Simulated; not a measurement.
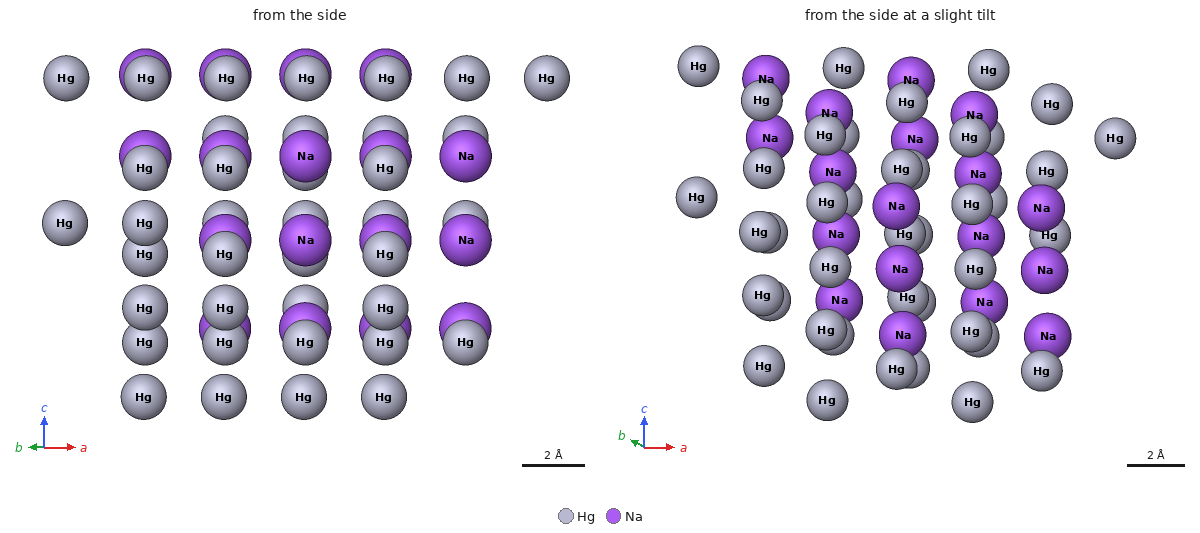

A spheres-only picture of a periodic slab, seen from the side and from the side at a slight tilt. The surface normal points up in side views; the vacuum is left out. 2×2 cells are drawn in the plane, with atoms at the edges repeated.

The cell holds 4 Na, 8 Hg. The slab was cut from bulk NaHg2 (P6/mmm).

How is each face terminated?

The top face ends in Hg and Na, the bottom face in Hg. The faces differ, so the slab can carry a dipole.

What is its extent along the surface normal?

About 10 Å from the lowest to the highest atom.

Along which plane was the crystal cut?

(1 0 1).

All computed values are from DFT PBE, scalar-relativistic, plane waves, PAW. Settings: wavefunction cutoff 420 eV, k-point mesh 8×6×1, Gaussian smearing of 0.1 eV, no spin polarisation.

Work functions?

2.81 eV at the top and 3.77 eV at the bottom.

Starting structure: a structure based on an entry of the Crystallography Open Database, from which, or from its relaxed cell, a slab was cut. The atoms were relaxed in a fixed cell with the program, DFT PBE, scalar-relativistic, plane waves, PAW.

Timing: the PBE relaxation behind this (12 atoms in its input) needed 4.7 min of wall time on 4 threads of Intel Xeon Platinum 8375C (Ice Lake), with a peak memory of 2.9 GiB. Command: `dft run input.yaml --threads 4 --pin off --max-ram 10240MiB --backend cpu --events-out ev --progress --plain --runs-dir out`. The host was shared with other jobs. The program was a development build.
